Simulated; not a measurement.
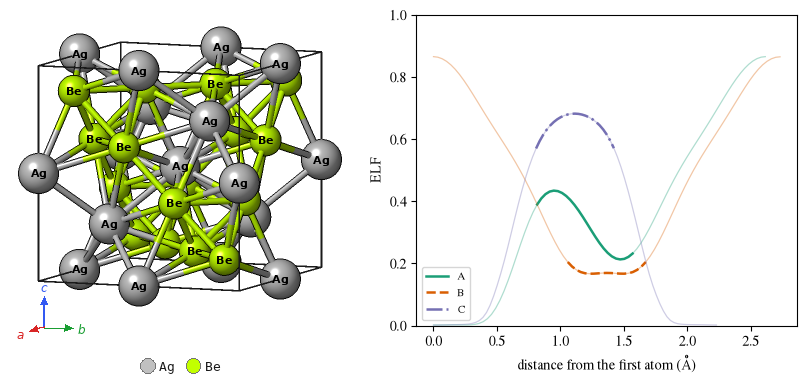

The picture shows: Be$_{2}$Ag. ELF along straight lines between neighbouring atoms. Thin, pale parts lie inside the atomic spheres. The structure is drawn too.

Space group Fd-3m; computed pressure about 5 GPa in this cell.

These are results of DFT, PAW plane waves, r2SCAN, spin-orbit, not measurements.

In a PAW calculation such maps are meaningful between the atoms, not at the nuclei.

```
Ag Be
1.0
     6.30553    0.00000    0.00000
     0.00000    6.30553    0.00000
     0.00000    0.00000    6.30553
Ag Be
8 16
Direct
  0.50000 0.00000 0.00000
  0.00000 0.50000 0.00000
  0.00000 0.00000 0.50000
  0.50000 0.50000 0.50000
  0.75000 0.25000 0.25000
  0.25000 0.75000 0.25000
  0.25000 0.25000 0.75000
  0.75000 0.75000 0.75000
  0.12500 0.12500 0.12500
  0.62500 0.62500 0.12500
  0.62500 0.12500 0.62500
  0.12500 0.62500 0.62500
  0.12500 0.37500 0.37500
  0.62500 0.87500 0.37500
  0.62500 0.37500 0.87500
  0.12500 0.87500 0.87500
  0.37500 0.37500 0.12500
  0.87500 0.87500 0.12500
  0.87500 0.37500 0.62500
  0.37500 0.87500 0.62500
  0.37500 0.12500 0.37500
  0.87500 0.62500 0.37500
  0.87500 0.12500 0.87500
  0.37500 0.62500 0.87500
```

**Which curve belongs to which contact (Ag–Ag, Be–Ag and Be–Be)? The first atom named is at distance zero.**

Curve A: Be–Ag (2.61 Å): the ELF is about 0.25 at the midpoint; no shared electron pair shows on this line. Curve B: Ag–Ag (2.73 Å): the ELF is about 0.15 at the midpoint: no shared electron pair shows on this line. Curve C: Be–Be (2.23 Å): the ELF peaks at about 0.70 between the atoms.

Run time: the run behind this (6 atoms in its input) needed 60 s of wall time on 2 threads (processor not recorded). The program was a development build.
